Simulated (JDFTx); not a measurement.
## Single-point calculation at one volume of an equation of state of MgO

MgO (P6₃mc, 4 atoms in the cell), computed with Kohn-Sham DFT of a periodic cell, PBE, PseudoDojo-SR-PBE-0.5-standard, no spin polarisation (JDFTx 1.7.0 (patched build)).

The structure derives from a Materials Project entry. It belongs to a series of runs on one base structure; here: volume scaled by 1.06.

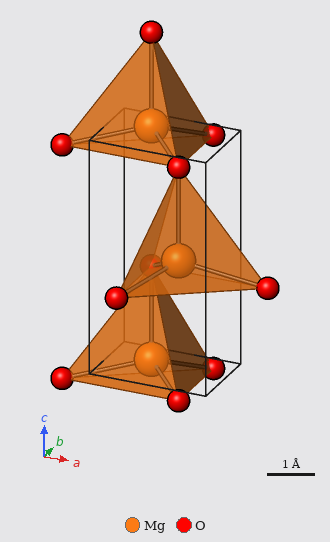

Figure 1. The structure as given in the input (polyhedral view of the cell of the calculation, seen slightly off an axis; polyhedra are completed across the faces of the cell).

**Input**
```
lattice \
    6.3734075387    -3.1867037695     0.0000000000 \
    0.0000000000     5.5195328372     0.0000000000 \
    0.0000000000     0.0000000000     9.6009615279
coords-type Lattice
ion Mg     0.6666666667     0.3333333333     0.5021597400 1
ion Mg     0.3333333333     0.6666666667     0.0021597400 1
ion O      0.6666666667     0.3333333333     0.9024402600 1
ion O      0.3333333333     0.6666666667     0.4024402600 1

ion-species pseudo/Mg.upf
ion-species pseudo/O.upf
elec-cutoff 42 336
elec-ex-corr gga-PBE
kpoint-folding 9 9 6
elec-smearing Fermi 0.0018374661
elec-n-bands 23
electronic-SCF nIterations 100 energyDiffThreshold 1e-09
electronic-minimize nIterations 30 energyDiffThreshold 1e-7
forces-output-coords Cartesian

dump-name run.$VAR
dump End Ecomponents EigStats BandEigs Kpoints Forces Stress ElecDensity Dtot KEdensity
```

Machine: 1 thread of Arm Neoverse V2, 24 GiB of memory available, shared host.

Command:
```bash
jdftx -c 1 -i MgO.in -o MgO.out
```

**What the program printed**
```
*************** JDFTx 1.7.0 (patched build) ***************

Input parsed successfully to the following command list (including defaults):
[... the input with its defaults ...]

---------- Setting up symmetries ----------

Found 24 point-group symmetries of the bravais lattice
Found 12 space-group symmetries with basis
Applied RMS atom displacement 3.67969e-10 bohrs to make symmetries exact.

---------- Initializing the Grid ----------
R =
[      6.37341      -3.1867            0  ]
[            0      5.51953            0  ]
[            0            0      9.60096  ]
unit cell volume = 337.745
G =
[   0.985844   0.569177         -0  ]
[          0    1.13835          0  ]
[          0         -0   0.654433  ]
Minimum fftbox size, Smin = [  56  56  80  ]
Chosen fftbox size, S = [  56  56  80  ]

---------- Initializing tighter grid for wavefunction operations ----------
R =
[      6.37341      -3.1867            0  ]
[            0      5.51953            0  ]
[            0            0      9.60096  ]
unit cell volume = 337.745
G =
[   0.985844   0.569177         -0  ]
[          0    1.13835          0  ]
[          0         -0   0.654433  ]
Minimum fftbox size, Smin = [  40  40  60  ]
Chosen fftbox size, S = [  40  40  60  ]

---------- Exchange Correlation functional ----------
Initalized PBE GGA exchange.
Initalized PBE GGA correlation.

---------- Setting up pseudopotentials ----------
Width of ionic core gaussian charges (only for fluid interactions / plotting) set to 0

Reading pseudopotential file 'pseudo/Mg.upf':
  'Mg' pseudopotential, 'PBE' functional
  Generated using ONCVPSP code by D. R. Hamann
  10 valence electrons, 3 orbitals, 4 projectors, 1001 radial grid points, with lMax = 1
    2S    l: 0   occupation:  2.0   eigenvalue: -2.934267
    2P    l: 1   occupation:  6.0   eigenvalue: -1.713025
    3S    l: 0   occupation:  2.0   eigenvalue: -0.172924
  Core radius for overlap checks: 1.50 bohrs.

Reading pseudopotential file 'pseudo/O.upf':
  'O' pseudopotential, 'PBE' functional
  Generated using ONCVPSP code by D. R. Hamann
  6 valence electrons, 2 orbitals, 5 projectors, 936 radial grid points, with lMax = 2
    2S    l: 0   occupation:  2.0   eigenvalue: -0.880572
    2P    l: 1   occupation:  4.0   eigenvalue: -0.331869
  Core radius for overlap checks: 1.39 bohrs.

Initialized 2 species with 4 total atoms.

Folded 1 k-points by 9x9x6 to 486 k-points.

---------- Setting up k-points, bands, fillings ----------
Adding inversion symmetry to k-mesh for non-inversion-symmetric unit cell.
Reduced to 48 k-points under symmetry.
Computing the number of bands and number of electrons
Calculating initial fillings.
nElectrons:  32.000000   nBands: 23   nStates: 48

----- Setting up reduced wavefunction bases (one per k-point) -----
average nbasis = 4391.471 , ideal nbasis = 4390.932

---------- Setting up ewald sum ----------
Optimum gaussian width for ewald sums = 2.205107 bohr.
Real space sum over 1089 unit cells with max indices [  5  5  4  ]
Reciprocal space sum over 2873 terms with max indices [  6  6  8  ]

---------- Allocating electronic variables ----------
Initializing wave functions:  linear combination of atomic orbitals
Note: number of bands (23) exceeds available atomic orbitals (18)
Mg pseudo-atom occupations:   s ( 2 2 )  p ( 6 )
O pseudo-atom occupations:   s ( 2 )  p ( 4 )
	FillingsUpdate:  mu: +0.477119167  nElectrons: 32.000000
LCAOMinimize: Iter:   0  F: -150.5403898132972529  |grad|_K:  6.973e-03  alpha:  1.000e+00
	FillingsUpdate:  mu: +0.310843425  nElectrons: 32.000000
LCAOMinimize: Iter:   1  F: -150.8572376077011938  |grad|_K:  1.918e-03  alpha:  3.504e-01  linmin: -2.882e-01  cgtest:  8.360e-01
LCAOMinimize: Encountered beta<0, resetting CG.
[... 9 lines of inner loops ...]
LCAOMinimize: Iter:   6  F: -150.8768661460392195  |grad|_K:  5.866e-08  alpha:  9.393e-01  linmin: -7.342e-04  cgtest:  1.343e-01
	FillingsUpdate:  mu: +0.270540630  nElectrons: 32.000000
LCAOMinimize: Iter:   7  F: -150.8768661460643159  |grad|_K:  2.541e-08  alpha:  5.811e-01  linmin: -4.038e-03  cgtest:  2.852e-02
LCAOMinimize: Converged (|Delta F|<1.000000e-06 for 2 iters).

-------- Electronic minimization -----------
Will mix electronic density at each iteration.
	FillingsUpdate:  mu: +0.270540630  nElectrons: 32.000000
	FillingsUpdate:  mu: +0.254528346  nElectrons: 32.000000
SCF: Cycle:  0   F: -150.968279516245417   dF: -9.141e-02   |Residual|: 3.148e-01   |deigs|: 7.884e-02
	FillingsUpdate:  mu: +0.199390387  nElectrons: 32.000000
SCF: Cycle:  1   F: -151.055312794859276   dF: -8.703e-02   |Residual|: 4.817e-02   |deigs|: 3.842e-02
	FillingsUpdate:  mu: +0.210442488  nElectrons: 32.000000
SCF: Cycle:  2   F: -151.057798683271187   dF: -2.486e-03   |Residual|: 1.732e-02   |deigs|: 6.242e-03
	FillingsUpdate:  mu: +0.213794738  nElectrons: 32.000000
SCF: Cycle:  3   F: -151.057833280202999   dF: -3.460e-05   |Residual|: 6.248e-03   |deigs|: 3.520e-03
	FillingsUpdate:  mu: +0.212987270  nElectrons: 32.000000
SCF: Cycle:  4   F: -151.057856043188679   dF: -2.276e-05   |Residual|: 2.098e-03   |deigs|: 9.420e-04
	FillingsUpdate:  mu: +0.213448720  nElectrons: 32.000000
SCF: Cycle:  5   F: -151.057858782168182   dF: -2.739e-06   |Residual|: 3.293e-04   |deigs|: 3.769e-04
	FillingsUpdate:  mu: +0.213519046  nElectrons: 32.000000
SCF: Cycle:  6   F: -151.057858908822539   dF: -1.267e-07   |Residual|: 1.470e-04   |deigs|: 6.075e-05
	FillingsUpdate:  mu: +0.213513426  nElectrons: 32.000000
SCF: Cycle:  7   F: -151.057858935782917   dF: -2.696e-08   |Residual|: 5.078e-05   |deigs|: 3.767e-05
	FillingsUpdate:  mu: +0.213502938  nElectrons: 32.000000
SCF: Cycle:  8   F: -151.057858938773478   dF: -2.991e-09   |Residual|: 2.426e-05   |deigs|: 3.383e-05
	FillingsUpdate:  mu: +0.213501003  nElectrons: 32.000000
SCF: Cycle:  9   F: -151.057858939184911   dF: -4.114e-10   |Residual|: 2.635e-06   |deigs|: 2.787e-05
	FillingsUpdate:  mu: +0.213501471  nElectrons: 32.000000
SCF: Cycle: 10   F: -151.057858939233483   dF: -4.857e-11   |Residual|: 2.972e-06   |deigs|: 2.486e-05
SCF: Converged (|Delta E|<1.000000e-09 for 2 iters).

Setting wave functions to eigenvectors of Hamiltonian

# Stress tensor in Cartesian coordinates [Eh/a0^3]:
[  0.000130498            0            0  ]
[            0  0.000130498            0  ]
[            0            0  9.11254e-05  ]

# Ionic positions in lattice coordinates:
ion Mg   0.666666666666667   0.333333333333333   0.502159740000000 1
ion Mg   0.333333333333333   0.666666666666667   0.002159740000000 1
ion O   0.666666666666667   0.333333333333333   0.902440260000000 1
ion O   0.333333333333333   0.666666666666667   0.402440260000000 1

# Forces in Cartesian coordinates:
force Mg   0.000000000000000  -0.000000000000000   0.001115251676470 1
force Mg   0.000000000000000   0.000000000000000   0.001115251676470 1
force O   0.000000000000000   0.000000000000000  -0.001151618830112 1
force O  -0.000000000000000  -0.000000000000000  -0.001151618830112 1

# Energy components:
   Eewald =      -81.9234582126141362
       EH =       50.5408608277330131
     Eloc =     -145.3227258964976443
      Enl =      -41.3511065775062292
      Exc =      -24.3911985419896027
 Exc_core =        1.0336805264085005
       KE =       90.3560889352326200
-------------------------------------
     Etot =     -151.0578589392334834
       TS =        0.0000000000000036
-------------------------------------
        F =     -151.0578589392334834

IonicMinimize: Iter:   0  F: -151.057858939233483  |grad|_K:  6.544e-04
IonicMinimize: None of the convergence criteria satisfied after 0 iterations.

#--- Lowdin population analysis ---
# oxidation-state Mg +1.523 +1.523
# oxidation-state O -1.370 -1.370

Dumping 'run.eigStats' ...
	eMin: -2.487256 at state 0 ( [ +0.000000 +0.000000 +0.000000 ] spin 0 )
	HOMO: +0.164972 at state 0 ( [ +0.000000 +0.000000 +0.000000 ] spin 0 )
	mu  : +0.213501
	LUMO: +0.281736 at state 0 ( [ +0.000000 +0.000000 +0.000000 ] spin 0 )
	eMax: +0.755511 at state 4 ( [ +0.000000 +0.111111 +0.000000 ] spin 0 )
	HOMO-LUMO gap: +0.116764
	Optical gap  : +0.116764 at state 0 ( [ +0.000000 +0.000000 +0.000000 ] spin 0 )
Done!
```

**Summary**

- outcome: converged
- space group (tolerance 0.01 Å): P6₃mc (186)
- electrons treated: 32
- free energy: −4110.4937 eV
- gap on the k-point mesh: 3.18 eV
- pressure: −3.45 GPa
- largest force (length of the vector): 0.059 eV/Å
- wall time: 2.7 min
- peak memory: 0.27 GiB
